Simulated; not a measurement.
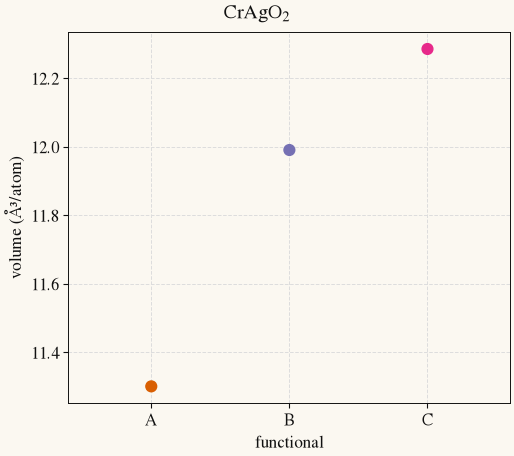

The figure shows the volume by functional for CrAgO₂, space group R-3m (No. 166). The labels are replaced by letters. In alphabetical order the cases are: LDA; PBE; PBE+D3(BJ).

The cell holds 4 atoms.

Calculation: volume and cell lengths of one structure relaxed by several density functionals; plane waves with PAW datasets, Γ-centred k mesh. All runs: collinear spin. The state reached is ferromagnetic.

occupations Gaussian; smearing width 0.02 eV.

The space group named is that of the starting cell.

> Which letter stands for which functional?

A: LDA (11.3 Å³/atom); B: PBE+D3(BJ) (12.0 Å³/atom); C: PBE (12.3 Å³/atom).

Keep in mind: a crossing between the sampled k points may be missed; another magnetic order may lie lower.

Timing: of two of the runs behind this (inputs of 4 atoms), the shorter needed 69 s of wall time and the longer 4.2 min, on one thread of Intel Xeon Platinum 8259CL (Skylake/Cascade Lake). The hosts were shared, and the program was a development build.
